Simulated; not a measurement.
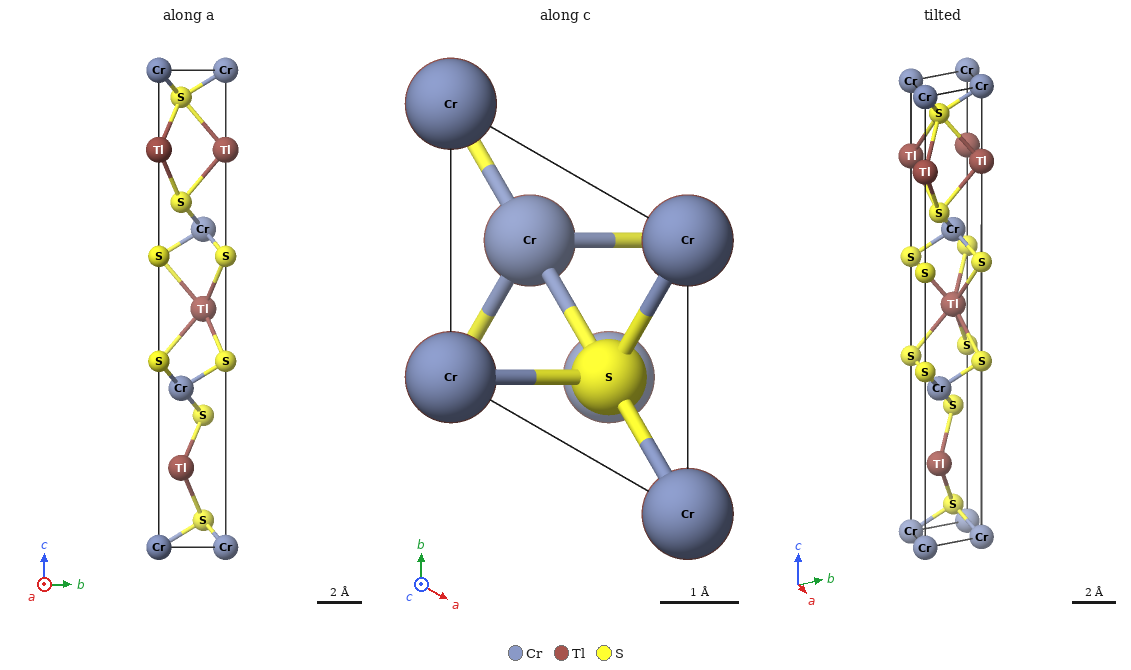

Structure drawing (ball-and-stick), viewed along the a axis, along the c axis and slightly off an axis. Lines trace the edges of the conventional unit cell.

Unit-cell dimensions: a = 3.54 Å, b = 3.54 Å, c = 21.92 Å, α = 90.00°, β = 90.00°, γ = 120.00°.

Determine the stoichiometry.

TlCrS2. The cell holds 3 Tl, 3 Cr, 6 S, counting shared atoms by their share.

Give the crystal system and centring.

Rhombohedral (trigonal R) lattice; the crystal system is trigonal.

What space-group symmetry does the structure have?

R3m (No. 160), with Cr on 3a, Tl on 3a, S on 3a and S on 3a.

Describe the environment of the Tl atoms.

Six S in a distorted trigonal prismatic arrangement at about 3.2 Å.

Describe the connectivity.

The bonds build a three-dimensional framework.

Source of the structure: a structure as deposited in the Crystallography Open Database. Earlier steps of the study may have refined or changed the cell and positions. The program was used for an electronic-structure calculation on it.

The run behind this (4 atoms in its input) took 20 s of wall time on 2 threads of Intel Xeon Platinum 8488C (Sapphire Rapids), with a peak memory of 0.73 GiB. The host was shared with other jobs. The program was a development build.
